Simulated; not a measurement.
**Run report: TiSi$_{2}$, single-point calculation**

TiSi$_{2}$ (6 atoms in the cell), computed with DFT PBE, scalar-relativistic, plane waves, PAW, spin-polarised.

The structure comes from a database or a generator, so it may or may not be a known phase. Figures and captions count atoms from 1; the log counts them from 0 in places.

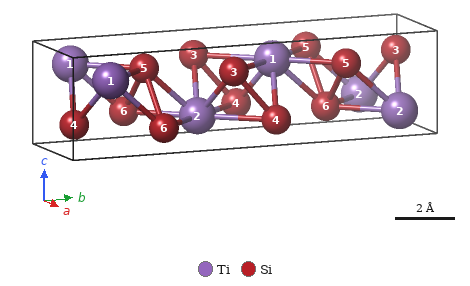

Figure 1. The structure (ball-and-stick view of the cell 2 times as large as that of the calculation, set on its symmetry axes, seen slightly off an axis; atoms are numbered from 1 in the order of the input). An atom can appear more than once, as a periodic image. Near neighbours in the periodic cell (some may lie outside the picture): Ti has 10 Si at 2.58 to 2.81 Å; Si has 2 Si at 2.38 Å and 6 Ti at 2.58 to 2.81 Å; Si has 4 Si at 2.51 Å and 4 Ti at 2.66 to 2.67 Å.

### Key numbers

| quantity | value |
| --- | --- |
| outcome | converged |
| space group (tolerance 0.01 Å) | Cmcm (63) |
| electrons treated | 40 |
| free energy | −7545.9574 eV |
| Fermi energy | 12.964 eV |
| gap on the k-point mesh | none (metallic) |
| net moment of the cell | 0.00 μB |
| integrated absolute moment | 0.00 μB |
| pressure | 1.89 GPa |
| largest force (length of the vector) | 0.218 eV/Å |
| hardware | 1 thread of Arm Neoverse V1, 24 GiB of memory available, shared host |
| wall time | 30 s |
| peak memory | 0.48 GiB |

Warnings of the run: starting moments were lost or changed.

### Input
```yaml
crystal:
  lattice:
    - [1.76510501, -6.75928164, 0.0]
    - [1.76510501, 6.75928164, 0.0]
    - [0.0, 0.0, 3.56517386]
  atoms:
    - { symbol: Ti, position: [0.89688193, 0.10311807, 0.75], spin: 1.0 }
    - { symbol: Ti, position: [0.10311807, 0.89688193, 0.25], spin: 1.0 }
    - { symbol: Si, position: [0.55825144, 0.44174856, 0.75] }
    - { symbol: Si, position: [0.44174856, 0.55825144, 0.25] }
    - { symbol: Si, position: [0.24968518, 0.75031482, 0.75] }
    - { symbol: Si, position: [0.75031482, 0.24968518, 0.25] }
basis:
  ecutwfc: 420
kpoints:
  mp_grid: { grid: [6, 6, 6] }
hamiltonian:
  xc: pbe
scf:
  occupations: { method: gaussian, width: 0.1 }
  lower_state_search: "off"
output:
  forces: true
  stress: true
  eigenvalues: true
  populations: true
magnetization:
  spin_polarized: true
```

Launched with:
```bash
dft run input.yaml --threads 1 --pin off --max-ram 2560MiB --backend cpu --events-out ev --progress --plain --runs-dir out
```

### Output
```
Engine: dft, aarch64-unknown-linux-gnu
Pseudopotentials: kind: paw
Pseudopotential: Ti, paw, valence charge 12, recommended cutoff 420 eV (normal), Ti.paw
Pseudopotential: Si, paw, valence charge 4, recommended cutoff 420 eV (normal), Si.paw
Functional definition: PBE
  parameter kappa = 0.804
  parameter beta = 0.06672455060314922
  exchange = pbe_x(kappa = kappa, mu = beta*pi^2/3)
  correlation = pbe_c(beta = beta)
Crystal: 6 atoms, lattice volume = 85.071 Å³
Basis set: ecut = 420 eV, 1669 PW (Γ), exchange–correlation on 96×96×48 points (8 copies of the dense FFT grid, shifted against one another)
Bands: 27, of which v1, the nominal top of the filled ones, is band 20 counted from 1 (19 counted from 0)
Symmetry: 8 space group operations
Space group: Cmcm (ITA 63), of the structure as read, at distance tolerance 4.4e-5 Å
Magnetic group: BNS 63.457 (UNI 555), of the structure as read, at distance tolerance 4.4e-5 Å
k-points: 52 of 216
Non-local potential: Ti, projectors of the file, l = 0: 3, l = 1: 2, l = 2: 3, l = 3: 1
Non-local potential: Si, projectors of the file, l = 0: 2, l = 1: 2, l = 2: 2
PAW form: soft (Blöchl's): semilocal exchange-correlation on the pseudo side does not see the compensation charge
PAW one-centre angular grid: Ti, 590 points (default); XC on 64 Gauss nodes
PAW one-centre angular grid: Si, 110 points (default); XC on 64 Gauss nodes
Initial density: superposition of atomic densities (chi_scale 0.1, normalization cell)
Starting moments: Σ|m| = 2 μB on 2 of 6 sites
Initial wavefunctions: pseudopotential atomic-orbital guess
Functional: x = pbe(κ = 0.804, μ = 0.2195149727645171), c = pbe(β = 0.06672455060314922)
iter 1 solved again at ethr=2.87e-3 eV; its pass at ethr=3.10e-3 eV (dr2=1.15e0 eV) is discarded
SCF iter   1: F=—  HF=-7546.001643 eV  |F-HF|=—  |Δ(HF+E_count)|=         —  Δρ=4.46e-2 (↑4.46e-2 ↓2.82e-2)  dr2=1.15e0  dr2_m=8.29e-1  M=0.374 μB ∫|m|=0.649 μB  β_m=0.30  ethr=2.87e-3  ⟨swp⟩=1.0  Hψ=17406  notcnv=0
preconditioner: auto → Kerker (q_TF=auto, 2.406 Å⁻¹)  [metal: Δε(μ)=0.028 eV  Ē_g=6.801 eV  σ=0.100 eV  W_gap=0.16  n_scr=18 (ndim 8)  ℏωp=19.7 eV  f_vac=0.000  D(μ)=1.81/eV (n_scr^D=10)]
spin=Collinear: Kerker preconditioning applied to the charge; magnetization (m = ρ↑ − ρ↓) channel mixes plain (no charge-response kernel on spin).
SCF iter   2: F=—  HF=-7545.963893 eV  |F-HF|=—  |Δ(HF+E_count)|=   3.77e-2  Δρ=3.03e-2 (↑3.03e-2 ↓2.44e-2)  dr2=6.56e-1  dr2_m=4.64e-1  M=0.305 μB ∫|m|=0.559 μB  β_m=0.30  ethr=2.87e-3  ⟨swp⟩=2.1  Hψ=3581  notcnv=0
SCF iter   3: F=—  HF=-7545.893194 eV  |F-HF|=—  |Δ(HF+E_count)|=   7.07e-2  Δρ=2.05e-2 (↑1.79e-2 ↓2.05e-2)  dr2=1.81e-1  dr2_m=2.63e-1  M=0.251 μB ∫|m|=0.478 μB  β_m=0.30  ethr=1.64e-3  ⟨swp⟩=2.4  Hψ=4139  notcnv=0  defer=2
SCF iter   4: F=—  HF=-7545.895021 eV  |F-HF|=—  |Δ(HF+E_count)|=   1.83e-3  Δρ=1.46e-2 (↑1.46e-2 ↓1.40e-2)  dr2=2.84e-3  dr2_m=1.59e-1  M=0.200 μB ∫|m|=0.392 μB  β_m=0.30  ethr=4.51e-4  ⟨swp⟩=2.4  Hψ=4815  notcnv=0  defer=84
SCF iter   5: F=—  HF=-7545.918947 eV  |F-HF|=—  |Δ(HF+E_count)|=   2.39e-2  Δρ=1.11e-2 (↑1.11e-2 ↓1.10e-2)  dr2=1.48e-3  dr2_m=9.43e-2  M=0.167 μB ∫|m|=0.328 μB  β_m=0.30  ethr=7.11e-6  ⟨swp⟩=2.1  Hψ=4359  notcnv=0  defer=85
SCF iter   6: F=—  HF=-7545.933281 eV  |F-HF|=—  |Δ(HF+E_count)|=   1.43e-2  Δρ=8.56e-3 (↑8.47e-3 ↓8.56e-3)  dr2=1.33e-4  dr2_m=5.66e-2  M=0.140 μB ∫|m|=0.275 μB  β_m=0.30  ethr=3.71e-6  ⟨swp⟩=2.0  Hψ=4203  notcnv=0  defer=85
SCF iter   7: F=—  HF=-7545.941996 eV  |F-HF|=—  |Δ(HF+E_count)|=   8.72e-3  Δρ=6.66e-3 (↑6.66e-3 ↓6.64e-3)  dr2=5.98e-5  dr2_m=3.45e-2  M=0.117 μB ∫|m|=0.230 μB  β_m=0.30  ethr=3.33e-7  ⟨swp⟩=2.0  Hψ=4638  notcnv=0  defer=85
SCF iter   8: F=—  HF=-7545.947406 eV  |F-HF|=—  |Δ(HF+E_count)|=   5.41e-3  Δρ=5.22e-3 (↑5.21e-3 ↓5.22e-3)  dr2=7.22e-6  dr2_m=2.12e-2  M=0.097 μB ∫|m|=0.193 μB  β_m=0.30  ethr=1.49e-7  ⟨swp⟩=2.2  Hψ=4838  notcnv=0  defer=84
Mixer restart at iter 8: flushing history
spin-set hold released at iteration 8 (site moments contracting): the magnetisation degrees of freedom join the quasi-Newton model from the next iteration; the mixer history was flushed
SCF iter   9: F=—  HF=-7545.950848 eV  |F-HF|=—  |Δ(HF+E_count)|=   3.44e-3  Δρ=4.12e-3 (↑4.12e-3 ↓4.12e-3)  dr2=6.56e-6  dr2_m=1.32e-2  M=0.081 μB ∫|m|=0.161 μB  β_m=0.58  ethr=1.80e-8  ⟨swp⟩=3.1  Hψ=5526  notcnv=0  defer=87
SCF iter  10: F=—  HF=-7545.957072 eV  |F-HF|=—  |Δ(HF+E_count)|=   6.22e-3  Δρ=6.44e-4 (↑6.19e-4 ↓6.44e-4)  dr2=1.74e-6  dr2_m=3.11e-4  M=0.019 μB ∫|m|=0.042 μB  β_m=0.82  ethr=1.64e-8  ⟨swp⟩=4.5  Hψ=7831  notcnv=0  defer=94
SCF iter  11: F=—  HF=-7545.957391 eV  |F-HF|=—  |Δ(HF+E_count)|=   3.19e-4  Δρ=1.43e-4 (↑1.43e-4 ↓1.18e-4)  dr2=1.43e-6  dr2_m=1.31e-5  M=0.005 μB ∫|m|=0.012 μB  β_m=0.91  ethr=4.35e-9  ⟨swp⟩=3.0  Hψ=6106  notcnv=0  defer=140
SCF iter  12: F=—  HF=-7545.957424 eV  |F-HF|=—  |Δ(HF+E_count)|=   3.25e-5  Δρ=5.39e-5 (↑3.61e-5 ↓5.39e-5)  dr2=8.72e-6  dr2_m=1.79e-7  M=0.001 μB ∫|m|=0.001 μB  β_m=0.70  ethr=3.57e-9  ⟨swp⟩=3.1  Hψ=5692  notcnv=0  defer=151
iter 13 did not close the SCF: its close was put off for a magnetic moment that had not settled (scf_convergence_deferred on its scf_iter line)
SCF iter  13: F=-7545.957423 eV  HF=-7545.957423 eV  |F-HF|=7.28e-8  |Δ(HF+E_count)|=   1.19e-6  Δρ=7.84e-6 (↑7.84e-6 ↓6.62e-6)  dr2=1.94e-8  dr2_m=3.72e-8  M=0.000 μB ∫|m|=0.001 μB  β_m=0.85  ethr=2.50e-10  ⟨swp⟩=7.6  Hψ=14238  notcnv=0
iter 14 did not close the SCF: its close was put off for a magnetic moment that had not settled (scf_convergence_deferred on its scf_iter line)
SCF iter  14: F=-7545.957423 eV  HF=-7545.957423 eV  |F-HF|=2.85e-9  |Δ(HF+E_count)|=   1.24e-7  Δρ=1.55e-6 (↑1.55e-6 ↓1.27e-6)  dr2=3.64e-10  dr2_m=1.44e-9  M=0.000 μB ∫|m|=0.000 μB  β_m=0.93  ethr=4.84e-11  ⟨swp⟩=2.0  Hψ=9023  notcnv=0
iter 15 did not close the SCF: its close was put off for a magnetic moment that had not settled (scf_convergence_deferred on its scf_iter line)
SCF iter  15: F=-7545.957423 eV  HF=-7545.957423 eV  |F-HF|=8.28e-11  |Δ(HF+E_count)|=   4.22e-9  Δρ=2.53e-7 (↑2.53e-7 ↓2.44e-7)  dr2=1.49e-11  dr2_m=4.29e-11  M=-0.000 μB ∫|m|=0.000 μB  β_m=0.96  ethr=1.00e-12  ⟨swp⟩=1.0  Hψ=8242  notcnv=0
SCF iter  16: F=-7545.957423 eV  HF=-7545.957423 eV  |F-HF|=0.00e0  |Δ(HF+E_count)|=  1.22e-10  Δρ=4.24e-8 (↑4.24e-8 ↓3.88e-8)  dr2=1.08e-12  dr2_m=8.96e-13  M=-0.000 μB ∫|m|=0.000 μB  ethr=1.00e-12  ⟨swp⟩=1.0  Hψ=6909  notcnv=0
WARN: the starting moments were not kept: the SCF closed with an absolute magnetisation of 2.2e-6 μB, where they sum to 2 μB in size (2 sites). That is at most 0.1 of that sum. Measured as dr2_m measures the in/out step, that magnetisation stands 3.2e-13 eV from none, at or under the dr2_threshold of 1.0e-7 eV: it is no larger than a step whose dr2_m would equal this threshold. The system may hold no moment; this SCF shows only that its start led to no more than that. To try another start: raise the starting moments (crystal.atoms[].spin, magnetization.per_species, magnetization.initial_magnetization, or on a non-collinear deck that types none of these the spinor_matrix: blocks that start its atoms; where the total moment is fixed, keep their sum and leave initial_magnetization as it is; typed ones take the place of any that the run laid by itself, positive ones on a crystal's lanthanoids without a Hubbard term where scf.initial_density.shell_occupations: [] is typed) or, if the notice of its spin-set hold's release reads "site moments contracting" or "site moments show no strong build", lengthen the hold (scf.mixing.spin_hold: { on: { confirm: 4 } }). Each may lead to a state that holds a moment. A second SCF, from the converged charge density, with the starting moments and any scf.initial_density.shell_occupations laid on it anew, would have followed, and was not run: the deck does not ask for one (magnetization.retry_lost_moments is false, the default). To let it run, set magnetization.retry_lost_moments: true and run the deck again, where that key's refused combinations let it; where memory then withholds it, that run's warning says so.
SCF 1 converged in 16 iterations: F = -7545.957423 eV  dr2 = 1.08e-12
  greatest PAW one-centre occupation: 0.999 electrons in one spin orbital (limit 2), on the Ti atom at site 1 (counted from 0), in its partial waves of l = 0
```

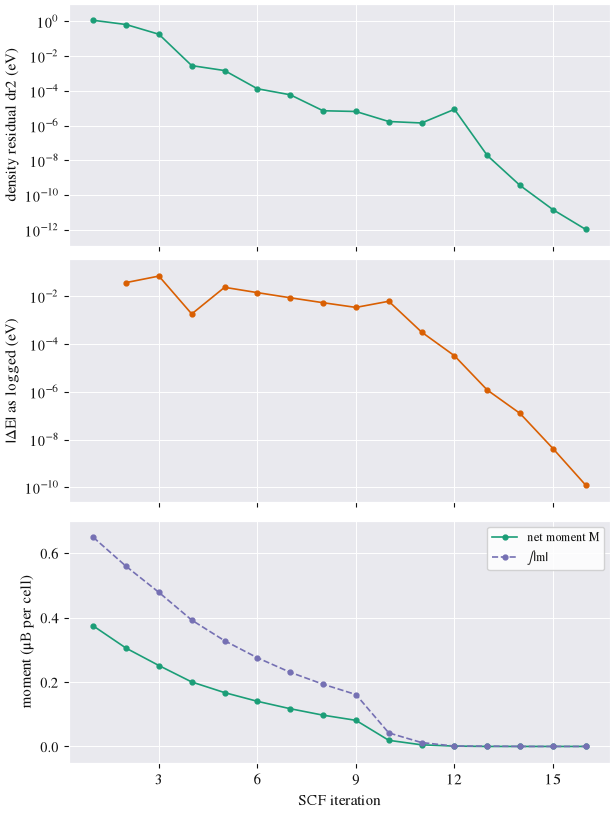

Figure 2. Convergence of the self-consistent field: density residual dr2, size of the energy change and magnetic moment against the SCF iteration. The residual comes down, with one marked jump up, by a factor of about 6, at step 12. The net moment goes from 0.4 to 0.0 μB per cell, and ∫|m| falls to zero.

```
SCF converged after 16 iterations
Magnetization: -0.0000 μB (20.0000 up, 20.0000 down)
Absolute magnetization: 0.0000 μB (∫|ρ↑−ρ↓|, with the PAW one-centre terms)
Spin contamination: 0.0000 ħ² per cell (⟨S²⟩ above its minimum at these occupations)
Per-site moments (μB) at R_I (Å): [(-3.512115763166533e-7, 1.06462513169154), (-3.512115763234337e-7, 1.06462513169154), (1.277989346189187e-7, 0.9812029007614935), (1.2779893456157095e-7, 0.9812029007614935), (1.6171957911337523e-7, 1.0348147942832695), (1.617195791417716e-7, 1.0348147942832695)]
Free energy (F): -7545.957423 eV
Harris-Foulkes:  -7545.957423 eV  (|F-HF|=0.00e0)
Internal energy: -7545.947688 eV  (E = F + TS)
E sigma→0 (E₀):  -7545.952556 eV
Entropy (-TS):   -0.009735 eV (-1.622 meV/atom)
Fermi energy:    12.964461 eV
--- Per-component energies (eV) ---
  E_band       = -223.517779
  E_kinetic    = 720.788924
  E_local      = -2069.843094  (includes V_loc(G=0)·N_el)
  E_nonlocal   = 118.742546
  E_hartree    = 900.725772
  E_xc         = -423.450411
  E_vxc        = -441.483068  (∫ρ·V_xc dr)
  E_paw        = -4147.093786  (= ΣΔE_a)
  E_vpaw       = -353.174936  (= ΣTr[D̂ρ^β])
  E_aug_tail   = 0.000284  (compensation charges beyond the density's cutoff)
  E_ewald      = -2645.817923
  E_smearing   = -0.009735  (= −TS)
  E_closure    = -0.000000  (closes the sum)
  Σ components = -7545.957423   (vs F -7545.957423, Δ=0.00e0)
--- Forces (eV/Å), atoms counted from 1 ---
  atom   1  Ti    -0.00000000    -0.03637012     0.00000000
  atom   2  Ti     0.00000000     0.03637012     0.00000000
  atom   3  Si    -0.00000000    -0.21849382    -0.00000000
  atom   4  Si     0.00000000     0.21849382     0.00000000
  atom   5  Si     0.00000000     0.04077666     0.00000000
  atom   6  Si    -0.00000000    -0.04077666    -0.00000000
  max |Σ_I F_I| component: 3.49e-17 eV/Å
--- Stress (GPa, compression-positive) ---
        2.034597      -0.000000      -0.000000
       -0.000000       1.686307      -0.000000
       -0.000000      -0.000000       1.946351
  P = ⅓ Tr σ = 1.8891 GPa (18.891 kbar)
--- Band table (eV; the first three rows and the last of 104) ---
  k-point 0 ↑: bands = ["-43.8271", "-43.8178", "-20.1893", "-20.1469", "-20.1345", "-20.1339", "-20.1081", "-20.1011", "-0.1275", "2.0800", "4.4248", "9.5665", "9.8734", "10.0511", "10.3643", "10.4265", "10.8140", "10.8700", "10.8948", "13.4372", "13.6799", "13.7917", "13.8607", "14.3303", "14.3509", "15.0668", "15.5808"]
  k-point 1 ↑: bands = ["-43.8256", "-43.8175", "-20.1853", "-20.1531", "-20.1446", "-20.1334", "-20.1222", "-20.1006", "0.2013", "2.3577", "4.7088", "7.4421", "8.5516", "10.2273", "10.2722", "10.8402", "10.9182", "11.0201", "11.7961", "12.8971", "13.3144", "13.4845", "14.3935", "14.6766", "15.0749", "15.0880", "15.1235"]
  k-point 2 ↑: bands = ["-43.8220", "-43.8174", "-20.1877", "-20.1851", "-20.1393", "-20.1366", "-20.1329", "-20.1081", "1.1655", "3.1833", "4.5716", "5.9826", "6.5453", "9.1295", "10.5722", "10.7373", "11.2157", "11.2361", "12.4594", "13.1444", "13.1961", "13.3169", "14.3899", "14.8312", "14.8861", "15.0136", "15.5779"]
  k-point 51 ↓: bands = ["-43.8188", "-43.8188", "-20.2013", "-20.2013", "-20.1347", "-20.1347", "-20.1214", "-20.1214", "3.1037", "3.1037", "3.6847", "3.6847", "9.3742", "9.3742", "9.6155", "9.6155", "10.9277", "10.9277", "12.0894", "12.0894", "13.4417", "13.4417", "14.6449", "14.6449", "15.3960", "15.3960", "15.5688"]
--- Löwdin populations: 6 sites ---
  site symbol       q [e]    m [muB]
     0     Ti     11.6191    -0.0000
     1     Ti     11.6191    -0.0000
     2     Si      4.1339     0.0000
     3     Si      4.1339     0.0000
     4     Si      4.0422     0.0000
     5     Si      4.0422     0.0000
  spilling = 0.010240 (of n_electrons = 40.000000)
```

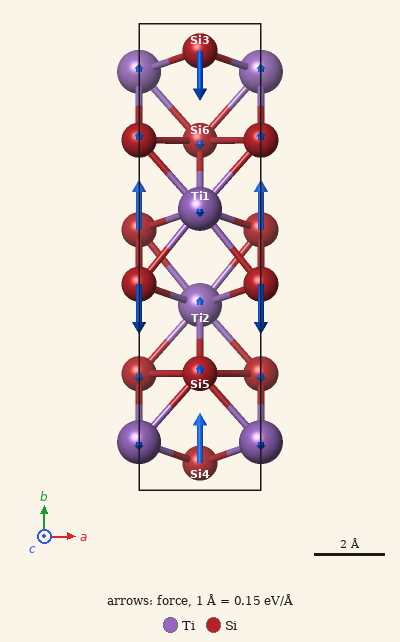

Figure 3. Forces on the atoms as blue arrows (ball-and-stick view of the cell 2 times as large as that of the calculation, set on its symmetry axes, along the c axis; atoms are numbered from 1 in the order of the input). The largest act on Si3, Si4 (0.22 eV/Å). The geometry is not a stationary point of this energy.

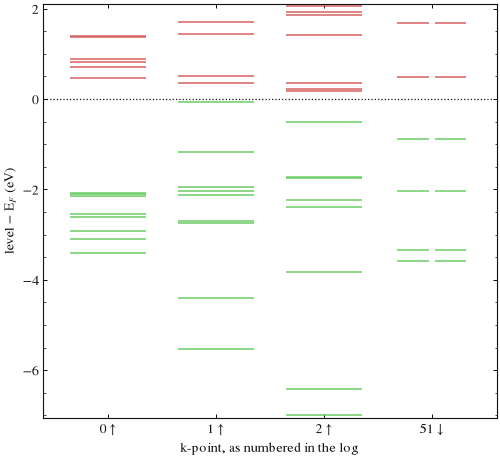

Figure 4. Kohn–Sham levels near the Fermi level (dotted) at the few k-points that the log prints; levels within 0.02 eV of each other stand side by side. The system is metallic on the full mesh.
